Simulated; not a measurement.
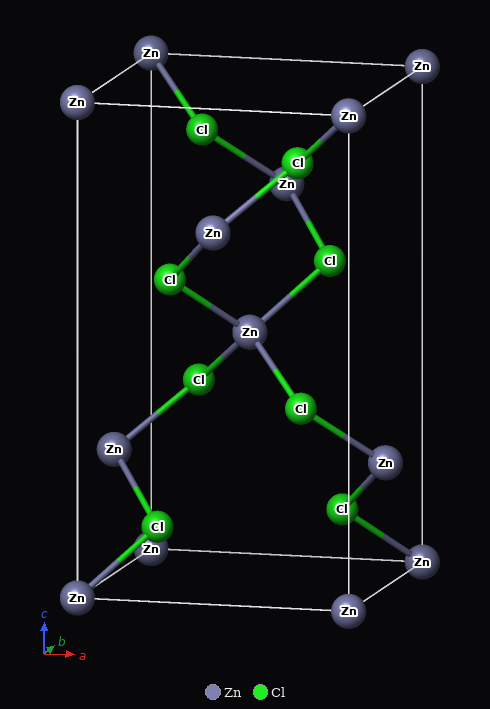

View slightly off an axis, drawn as a ball-and-stick model. One conventional unit cell is framed, with atoms on its boundary repeated.

ZnCl$_{2}$, space group I-42d (No. 122), a = 5.66 Å, b = 5.66 Å, c = 10.15 Å, α = 90.00°, β = 90.00°, γ = 90.00°.

Results below were computed with DFT PBE, scalar-relativistic, plane waves, PAW; the settings were a cutoff energy of 420 eV, k-points about 0.26 Å⁻¹ apart, Gaussian smearing of 0.02 eV, no spin polarisation.

Question: What does the calculation say: metal or gapped?

Answer: An insulator at this level, with a gap of 4.07 eV on the k-mesh (the true edges may lie between mesh points, so the gap can be somewhat smaller).

Provenance: a structure based on an entry of the Crystallography Open Database. It was relaxed at fixed volume with DFT PBE, scalar-relativistic, plane waves, PAW.

Run time: the PBE fixed-volume relaxation behind this (6 atoms in its input) took 2.4 min of wall time on one thread (processor not recorded). Command: `dft run input.yaml --threads 1 --pin off --max-ram 2560MiB --backend cpu --events-out ev --progress --plain --runs-dir out`. The program was a development build.
